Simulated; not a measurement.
## Geometry relaxation of B6P6F (part 3 of 3)

Continued. System: B6P6F (slab, 13 atoms in the cell). Method: DFT PBEsol, scalar-relativistic, plane waves, PAW, spin-polarised; cutoff 420 eV, 8×5×1 k-mesh, Gaussian smearing of 0.05 eV, collinear spins. The structure derives from a Materials Project entry. The input holds or restrains some coordinates. It belongs to a series of runs on one base structure; here: F put at a top P site.

Geometry of the input (Å; fractional positions):
```
3.1793  0.0000  0.0000
0.0000  5.2744  0.0000
0.0000  0.0000  25.4245
B  0.0000  0.9995  0.3343
P  0.0000  0.6255  0.3343
B  0.5000  0.4995  0.3704
P  0.5000  0.1255  0.3704
B  0.5000  0.9995  0.4426
P  0.5000  0.6255  0.4426
B  0.0000  0.4978  0.4784
P  0.0000  0.1264  0.4785
B  0.0000  1.0004  0.5518
P  0.0000  0.6313  0.5523
B  0.5000  0.4677  0.5738
P  0.5000  0.1275  0.5869
F  0.5000  0.1275  0.6514
```

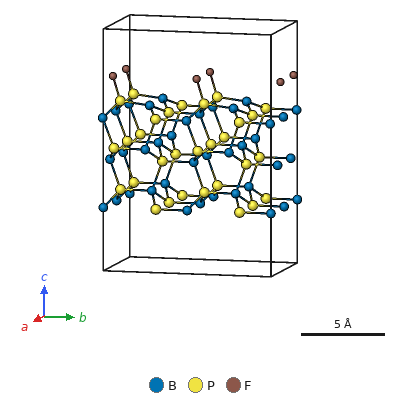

**Figure 1.** The geometry at step 4 of the log (ball-and-stick view of the 2 × 2 repeat of the cell, with the vacuum cut short, seen slightly off an axis).

**Output, continued**
```
Per-site moments (μB) at R_I (Å): [(0.05497332683373605, 0.805200879317449), (-0.009630504530231444, 0.805200879317449), (0.003153966567153648, 0.805200879317449), (-0.001219394630761492, 0.805200879317449), (0.006837641465624942, 0.8052008796970759), (0.0050050690413588955, 0.8023595715229461), (0.03757412550765895, 0.8023595715229461), (0.006682353095264797, 0.8059369990006281), (0.007023402318214853, 0.794058781668132), (0.0004534733412201117, 0.7767973158019242), (0.20343457268769624, 0.7696440315799902), (0.012103824181295594, 0.6609188777970091), (0.025240673756541078, 0.6609188777970091)]
Free energy (F): -6157.838042 eV
Harris-Foulkes:  -6157.838042 eV  (|F-HF|=1.09e-8)
Internal energy: -6157.836699 eV  (E = F + TS)
E sigma→0 (E₀):  -6157.837371 eV
Entropy (-TS):   -0.001342 eV (-0.103 meV/atom)
Fermi energy:    -0.178723 eV
Dipole field:    D = -0.014815 V/Å  (p = -0.034906 e·Å, saw-weighted, corrected)
Work function:   Φ+ = 5.3984 eV   Φ− = 5.0218 eV
Levels:          The Fermi level and band energies are counted from a zero that moves with the ramp; work functions are not
--- Per-component energies (eV) ---
  E_band       = -413.220523
  E_kinetic    = 929.688133
  E_local      = -29248.020245  (includes V_loc(G=0)·N_el)
  E_nonlocal   = 345.632080
  E_hartree    = 14192.638322
  E_xc         = -639.523401
  E_vxc        = -697.864909  (∫ρ·V_xc dr)
  E_paw        = -3971.172036  (= ΣΔE_a)
  E_vpaw       = -127.744370  (= ΣTr[D̂ρ^β])
  E_aug_tail   = 0.002029  (compensation charges beyond the density's cutoff)
  E_efield     = 0.000259  (sawtooth field / dipole correction)
  E_vefield    = -0.195577  (∫n·V_field dr)
  E_ewald      = 12232.510874
  E_core_change = 0.407285  (= ΣΔE_core)
  E_smearing   = -0.001342  (= −TS)
  E_closure    = 0.000000  (closes the sum)
  Σ components = -6157.838042   (vs F -6157.838042, Δ=0.00e0)
--- Forces (eV/Å), atoms counted from 1 ---
  atom   1  B      0.00000000    -1.92905332     2.23674671
  atom   2  P      0.00000000     1.49125311     0.14525561
  atom   3  B      0.00000000     0.15269630    -0.65823362
  atom   4  P      0.00000000     0.43408574    -2.04060955
  atom   5  B      0.00000000    -0.46807901     0.26811826
  atom   6  P      0.00000000     0.31211831     0.05317155
  atom   7  B      0.00000000     0.00698320     0.01335201
  atom   8  P      0.00000000    -0.00546606    -0.00895817
  atom   9  B      0.00000000    -0.00061634     0.00131793
  atom  10  P      0.00000000    -0.00392427    -0.02907419
  atom  11  B      0.00000000     0.00449806     0.01041865
  atom  12  P      0.00000000     0.00177759     0.00858869
  atom  13  F      0.00000000     0.00377565    -0.00004329
  max |Σ_I F_I| component: 5.06e-5 eV/Å
--- Band table (eV; the first three rows and the last of 30) ---
  k-point 0 ↑: bands = ["-26.1224", "-15.7923", "-14.7319", "-13.3356", "-12.5542", "-11.7269", "-10.8145", "-9.6227", "-8.8465", "-8.5248", "-8.4162", "-7.1019", "-6.4281", "-6.2109", "-5.6576", "-5.3751", "-4.3824", "-3.5673", "-3.3503", "-2.7717", "-2.6012", "-2.5841", "-2.1107", "-1.4998", "-1.3223", "-0.9592", "-0.4108", "-0.0789", "1.1033", "1.2651", "2.2287", "2.7649", "3.1993", "3.3806", "3.4733", "3.8830", "4.0277", "4.1963", "4.4501", "4.5484", "4.6256"]
  k-point 1 ↑: bands = ["-26.1222", "-15.6184", "-14.5662", "-13.2482", "-13.1480", "-12.2908", "-11.1974", "-9.1395", "-8.5731", "-8.2588", "-7.8705", "-6.6706", "-6.4190", "-6.1754", "-5.7505", "-5.1255", "-4.2413", "-3.5430", "-3.4307", "-2.9111", "-2.4914", "-2.4113", "-2.3323", "-2.0505", "-1.6489", "-1.2427", "-0.7347", "-0.3388", "0.8506", "1.3454", "2.0720", "2.7441", "2.8124", "3.3724", "3.7191", "3.7467", "3.8275", "3.9789", "4.6000", "4.6358", "4.9129"]
  k-point 2 ↑: bands = ["-26.1218", "-15.1102", "-14.2668", "-14.0567", "-13.2434", "-12.7496", "-11.9196", "-9.1261", "-8.1607", "-7.5060", "-6.9039", "-6.4045", "-6.2979", "-5.7789", "-4.6954", "-4.5171", "-4.2611", "-3.9824", "-3.8360", "-3.2290", "-3.1168", "-2.9155", "-2.7198", "-2.3567", "-2.0147", "-1.4228", "-1.3895", "-0.5501", "0.4803", "1.6154", "2.0417", "2.4065", "2.9129", "3.0651", "3.3138", "3.7361", "3.8503", "4.5411", "4.7535", "4.9902", "5.2950"]
  k-point 14 ↓: bands = ["-25.9809", "-12.5215", "-12.3207", "-12.0760", "-11.8724", "-11.6310", "-10.7492", "-9.4429", "-9.1672", "-8.8301", "-8.5749", "-8.2434", "-8.1044", "-7.6591", "-6.6921", "-6.5588", "-4.9116", "-4.7979", "-4.2546", "-4.2078", "-4.0931", "-3.9731", "-3.5291", "-3.2557", "-3.1514", "-2.8672", "-1.2049", "0.0668", "0.2765", "2.0041", "2.3689", "2.7366", "3.3407", "3.3653", "3.4377", "3.7792", "3.8338", "4.0909", "4.4464", "4.9210", "5.3296"]
--- Relaxed structure (7 steps of the walk, 6 accepted, 0 SCFs on fresh bases) ---
  F+E_penalty+E_count = -6157.83804195 eV   max|allowed force component| = 2.907e-2 eV/Å
  atoms:
    - { symbol: B, position: [0.0, 0.9995477486, 0.33432327130000006] }
    - { symbol: P, position: [0.0, 0.6254522514, 0.33432327130000006] }
    - { symbol: B, position: [0.5, 0.49954774860000006, 0.3704217225] }
    - { symbol: P, position: [0.5, 0.1254522514, 0.3704217225] }
    - { symbol: B, position: [0.5, 0.9995477486, 0.4426186249] }
    - { symbol: P, position: [0.5, 0.6254522514, 0.4426186249] }
    - { symbol: B, position: [0.0, 0.5001789288820281, 0.4782331451171618] }
    - { symbol: P, position: [0.0, 0.127083962946813, 0.4786197784994361] }
    - { symbol: B, position: [0.0, 0.9924556614395181, 0.5515137019010452] }
    - { symbol: P, position: [0.0, 0.6222392091527629, 0.5522848647930242] }
    - { symbol: B, position: [0.5, 0.47705212345279346, 0.5781613749055055] }
    - { symbol: P, position: [0.5, 0.12453262349009235, 0.584263650994645] }
    - { symbol: F, position: [0.5, 0.028264739669087224, 0.6440344670534565] }
--- Löwdin populations: 13 sites ---
  site symbol       q [e]    m [muB]
     0      B      3.4314     0.1449
     1      P      4.5150    -0.0408
     2      B      3.6720     0.0109
     3      P      4.2372    -0.0093
     4      B      3.6885     0.0139
     5      P      4.2391     0.0095
     6      B      3.6813     0.0748
     7      P      4.2411     0.0154
     8      B      3.7576     0.0178
     9      P      4.1942    -0.0352
    10      B      3.6170     0.5855
    11      P      3.7440     0.0710
    12      F      7.4045     0.0306
  spilling = 0.010492 (of n_electrons = 55.000000)
```

**File populations.tsv**
```
# site	symbol	l	j	q_up	q_dn
# orbitals = lowdin
# n_electrons = 55.000000
# spilling = 0.010492
0	B	0_2S	-	0.501039	0.476033
0	B	1_2P	-	1.287103	1.167249
1	P	0_3S	-	0.632633	0.635666
1	P	1_3P	-	1.604499	1.642220
2	B	0_2S	-	0.451593	0.447471
2	B	1_2P	-	1.389868	1.383088
3	P	0_3S	-	0.558376	0.559244
3	P	1_3P	-	1.555575	1.563999
4	B	0_2S	-	0.455224	0.451796
4	B	1_2P	-	1.395990	1.385475
5	P	0_3S	-	0.564508	0.562533
5	P	1_3P	-	1.559822	1.552271
6	B	0_2S	-	0.467316	0.447480
6	B	1_2P	-	1.410768	1.355770
7	P	0_3S	-	0.568675	0.561222
7	P	1_3P	-	1.559558	1.551598
8	B	0_2S	-	0.453186	0.448768
8	B	1_2P	-	1.434545	1.421121
9	P	0_3S	-	0.537319	0.541216
9	P	1_3P	-	1.542176	1.573472
10	B	0_2S	-	0.483805	0.437302
10	B	1_2P	-	1.617464	1.078473
11	P	0_3S	-	0.531561	0.529126
11	P	1_3P	-	1.375896	1.307380
12	F	0_2S	-	0.943583	0.936905
12	F	1_2P	-	2.773960	2.750011
```

**Trajectory as extended XYZ (Å, eV, eV/Å), 7 frames, from step=1 to step=7**
```
13
Lattice="3.1793 0.0000 0.0000 0.0000 5.2744 0.0000 0.0000 0.0000 25.4245" Properties=species:S:1:pos:R:3:forces:R:3 step=1 energy=-6157.53492
B     0.0000    5.2721    8.5000    0.0000  -1.9271   2.2441
P     0.0000    3.2989    8.5000    0.0000   1.5074   0.1389
B     1.5897    2.6348    9.4178    0.0000   0.1356  -0.6633
P     1.5897    0.6617    9.4178    0.0000   0.4488  -2.0529
B     1.5897    5.2721   11.2534    0.0000  -0.5701   0.2769
P     1.5897    3.2989   11.2534    0.0000   0.2179   0.0607
B     0.0000    2.6255   12.1624    0.0000   0.2507  -0.0975
P     0.0000    0.6668   12.1664    0.0000   0.2503   0.2379
B     0.0000    5.2768   14.0294    0.0000  -0.4908   0.8970
P     0.0000    3.3300   14.0431    0.0000  -0.6847   0.1349
B     1.5897    2.4669   14.5882    0.0000   1.3953  -0.5232
P     1.5897    0.6726   14.9215    0.0000   0.2621   0.0683
F     1.5897    0.6726   16.5615    0.0000  -0.7952  -0.7219
13
Lattice="3.1793 0.0000 0.0000 0.0000 5.2744 0.0000 0.0000 0.0000 25.4245" Properties=species:S:1:pos:R:3:forces:R:3 step=2 energy=-6157.73269
B     0.0000    5.2721    8.5000    0.0000  -1.9311   2.2560
P     0.0000    3.2989    8.5000    0.0000   1.5136   0.1301
B     1.5897    2.6348    9.4178    0.0000   0.1354  -0.6707
P     1.5897    0.6617    9.4178    0.0000   0.4459  -2.0326
B     1.5897    5.2721   11.2534    0.0000  -0.4502   0.3555
P     1.5897    3.2989   11.2534    0.0000   0.3334   0.0191
B     0.0000    2.6359   12.1582    0.0000   0.1187  -0.0450
P     0.0000    0.6763   12.1771    0.0000   0.0290  -0.0001
B     0.0000    5.2622   14.0351    0.0000  -0.0683   0.4205
P     0.0000    3.3257   14.0385    0.0000  -0.2511   0.0979
B     1.5897    2.5173   14.6078    0.0000   0.5571  -0.2096
P     1.5897    0.6976   14.8728    0.0000  -0.1110   0.7080
F     1.5897    0.4864   16.5039    0.0000  -0.3213  -1.0289
13
Lattice="3.1793 0.0000 0.0000 0.0000 5.2744 0.0000 0.0000 0.0000 25.4245" Properties=species:S:1:pos:R:3:forces:R:3 step=3 energy=-6157.80628
B     0.0000    5.2721    8.5000    0.0000  -1.9278   2.2620
P     0.0000    3.2989    8.5000    0.0000   1.5092   0.1238
B     1.5897    2.6348    9.4178    0.0000   0.1317  -0.6719
P     1.5897    0.6617    9.4178    0.0000   0.4414  -2.0307
B     1.5897    5.2721   11.2534    0.0000  -0.4053   0.3441
P     1.5897    3.2989   11.2534    0.0000   0.3952   0.0478
B     0.0000    2.6432   12.1591    0.0000  -0.0030  -0.0107
P     0.0000    0.6786   12.1775    0.0000  -0.0447  -0.0445
B     0.0000    5.2531   14.0379    0.0000   0.0641  -0.0640
P     0.0000    3.3178   14.0469    0.0000  -0.0100  -0.0267
B     1.5897    2.5372   14.6286    0.0000  -0.0171   0.0062
P     1.5897    0.6944   14.8416    0.0000  -0.1792   0.8290
F     1.5897    0.3062   16.4298    0.0000   0.0454  -0.7645
13
Lattice="3.1793 0.0000 0.0000 0.0000 5.2744 0.0000 0.0000 0.0000 25.4245" Properties=species:S:1:pos:R:3:forces:R:3 step=4 energy=-6157.82343
B     0.0000    5.2721    8.5000    0.0000  -1.9366   2.2491
P     0.0000    3.2989    8.5000    0.0000   1.5094   0.1277
B     1.5897    2.6348    9.4178    0.0000   0.1509  -0.6798
P     1.5897    0.6617    9.4178    0.0000   0.4247  -2.0379
B     1.5897    5.2721   11.2534    0.0000  -0.5021   0.2644
P     1.5897    3.2989   11.2534    0.0000   0.2727   0.0535
B     0.0000    2.6304   12.1557    0.0000   0.0410  -0.0419
P     0.0000    0.6655   12.1720    0.0000   0.0451  -0.0815
B     0.0000    5.2254   14.0114    0.0000   0.0589   0.3272
P     0.0000    3.2778   14.0391    0.0000  -0.0022  -0.0574
B     1.5897    2.4979   14.6499    0.0000  -0.0375   0.1497
P     1.5897    0.6456   14.8643    0.0000   0.1573  -0.7657
F     1.5897    0.1803   16.3785    0.0000  -0.1808   0.4888
13
Lattice="3.1793 0.0000 0.0000 0.0000 5.2744 0.0000 0.0000 0.0000 25.4245" Properties=species:S:1:pos:R:3:forces:R:3 step=5 energy=-6157.83604
B     0.0000    5.2721    8.5000    0.0000  -1.9294   2.2365
P     0.0000    3.2989    8.5000    0.0000   1.4909   0.1450
B     1.5897    2.6348    9.4178    0.0000   0.1548  -0.6567
P     1.5897    0.6617    9.4178    0.0000   0.4297  -2.0530
B     1.5897    5.2721   11.2534    0.0000  -0.4982   0.2201
P     1.5897    3.2989   11.2534    0.0000   0.2976   0.0561
B     0.0000    2.6353   12.1574    0.0000   0.0267   0.0371
P     0.0000    0.6687   12.1633    0.0000  -0.0048   0.0800
B     0.0000    5.2311   14.0175    0.0000  -0.0277   0.0311
P     0.0000    3.2742   14.0422    0.0000  -0.0130   0.0113
B     1.5897    2.5113   14.7155    0.0000  -0.0279  -0.0505
P     1.5897    0.6457   14.8593    0.0000   0.0306   0.0211
F     1.5897    0.1086   16.3722    0.0000   0.0711  -0.0780
13
Lattice="3.1793 0.0000 0.0000 0.0000 5.2744 0.0000 0.0000 0.0000 25.4245" Properties=species:S:1:pos:R:3:forces:R:3 step=6 energy=-6157.83451 accepted=F
B     0.0000    5.2721    8.5000    0.0000  -1.9248   2.2369
P     0.0000    3.2989    8.5000    0.0000   1.4888   0.1460
B     1.5897    2.6348    9.4178    0.0000   0.1480  -0.6627
P     1.5897    0.6617    9.4178    0.0000   0.4415  -2.0220
B     1.5897    5.2721   11.2534    0.0000  -0.4191   0.3459
P     1.5897    3.2989   11.2534    0.0000   0.3559   0.0341
B     0.0000    2.6460   12.1617    0.0000  -0.1073  -0.0764
P     0.0000    0.6728   12.1769    0.0000   0.0214  -0.0855
B     0.0000    5.2401   14.0338    0.0000   0.0490  -0.0723
P     0.0000    3.2914   14.0352    0.0000   0.0726   0.0378
B     1.5897    2.5262   14.6749    0.0000  -0.0422   0.0886
P     1.5897    0.6727   14.8559    0.0000  -0.0510   0.0272
F     1.5897    0.2015   16.3872    0.0000  -0.0328   0.0024
13
Lattice="3.1793 0.0000 0.0000 0.0000 5.2744 0.0000 0.0000 0.0000 25.4245" Properties=species:S:1:pos:R:3:forces:R:3 step=7 energy=-6157.83804
B     0.0000    5.2721    8.5000    0.0000  -1.9291   2.2367
P     0.0000    3.2989    8.5000    0.0000   1.4913   0.1453
B     1.5897    2.6348    9.4178    0.0000   0.1527  -0.6582
P     1.5897    0.6617    9.4178    0.0000   0.4341  -2.0406
B     1.5897    5.2721   11.2534    0.0000  -0.4681   0.2681
P     1.5897    3.2989   11.2534    0.0000   0.3121   0.0532
B     0.0000    2.6382   12.1588    0.0000   0.0070   0.0134
P     0.0000    0.6703   12.1687    0.0000  -0.0055  -0.0090
B     0.0000    5.2346   14.0220    0.0000  -0.0006   0.0013
P     0.0000    3.2820   14.0416    0.0000  -0.0039  -0.0291
B     1.5897    2.5162   14.6995    0.0000   0.0045   0.0104
P     1.5897    0.6568   14.8546    0.0000   0.0018   0.0086
F     1.5897    0.1491   16.3742    0.0000   0.0038   0.0000
```

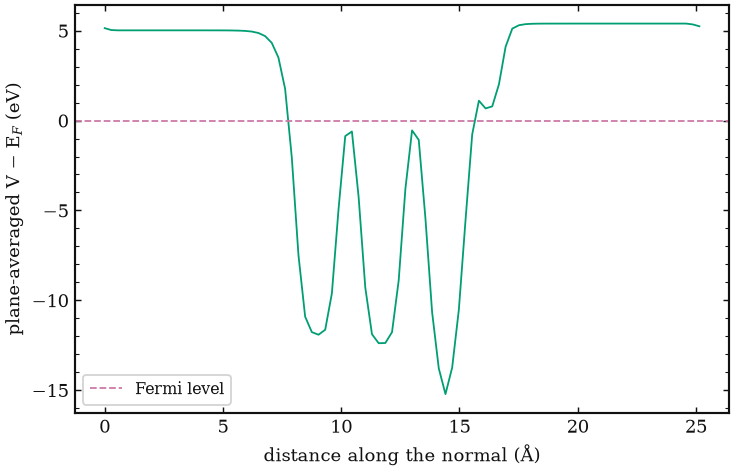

**Figure 2.** Plane average of the electrostatic potential energy of an electron across the cell, from the Fermi level. The vacuum level lies 5.40 eV above the Fermi level on the upper side and 5.02 eV on the lower.

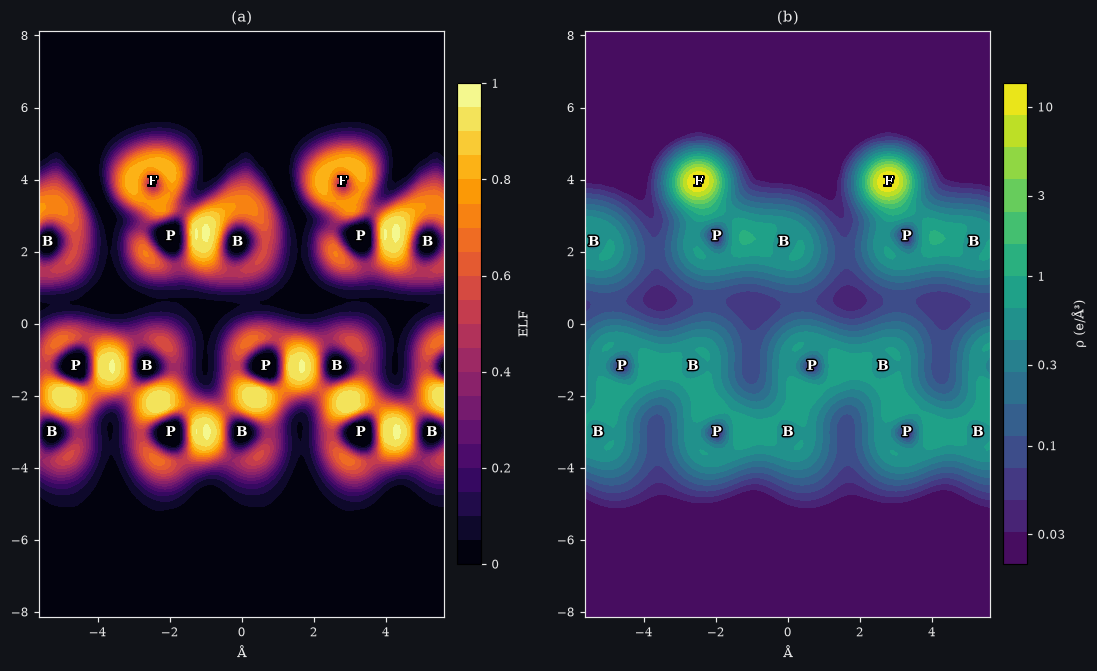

**Figure 3.** (a) ELF; (b) valence electron density on the (100) plane of the calculation cell, a cut from vacuum to vacuum. The section cuts through B, P and F sites. B–P (1.87 Å): the density is about 1 e/Å³ at the midpoint; the ELF peaks at about 0.95 between the atoms, which marks a covalent bond. B–P (1.95 Å): the density is about 0.88 e/Å³ at the midpoint; the ELF peaks at about 0.95 between the atoms (a covalent bond). B–P (1.95 Å): the density is about 0.88 e/Å³ at the midpoint; the ELF peaks at about 0.95 between the atoms (localised, shared-pair bonding). The density dies away to nearly zero in the vacuum. The fields are those of the smooth PAW valence density.

Time and hardware: the PBEsol relaxation behind this (13 atoms in its input) took 14 min of wall time on one thread of Intel Xeon Platinum 8488C (Sapphire Rapids), with a peak memory of 0.89 GiB. Launch command: `dft run input.yaml --threads 1 --pin off --max-ram 2560MiB --backend cpu --events-out ev --progress --plain --runs-dir out`. The host was shared, so the time is rough. The program was a development build.
